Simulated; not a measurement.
Take the following structure.

```
C
1.0
     1.25391   -2.17439    0.00000
     1.25391    2.17439    0.00000
     0.00000    0.00000   10.41086
C
4
Cartesian
  1.2539 1.8118 7.1372
  1.2539 -0.3626 3.2737
  1.2539 -1.8118 3.2737
  1.2539 0.3626 7.1372
```

Before looking at a picture, describe the arrangement of atoms.

Answer. The element is carbon. The cell holds four atoms. Each C atom is coordinated by three C in a trigonal planar arrangement at 1.45 Å. The contacts within bonding distance build C layers parallel to (001).

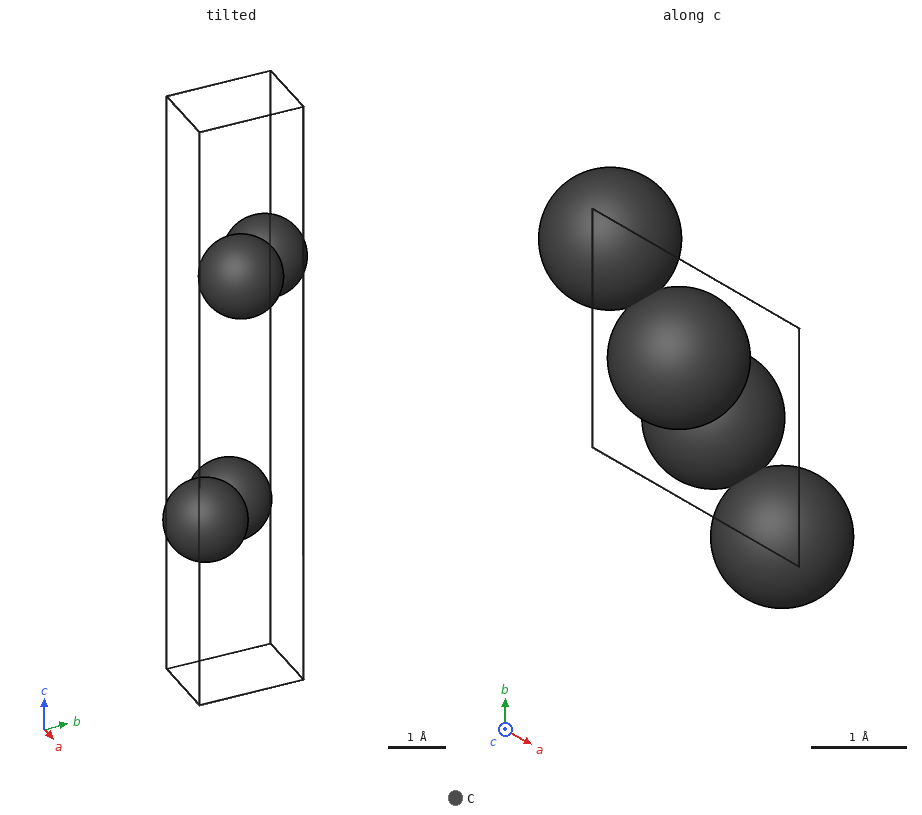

Crystal structure, space-filling style, seen slightly off an axis and along the c axis. Lines trace the edges of the simulation cell.

Origin of the cell: a structure listed in the Materials Project. Atoms and cell were optimised with DFT LDA, scalar-relativistic, plane waves, PAW.

The LDA cell relaxation behind this (4 atoms in its input) took 7.5 s of wall time on one thread of virtual AMD Turin (Zen 5), with a peak memory of 0.31 GiB. The host was shared, so the time is rough. The program was a development build.
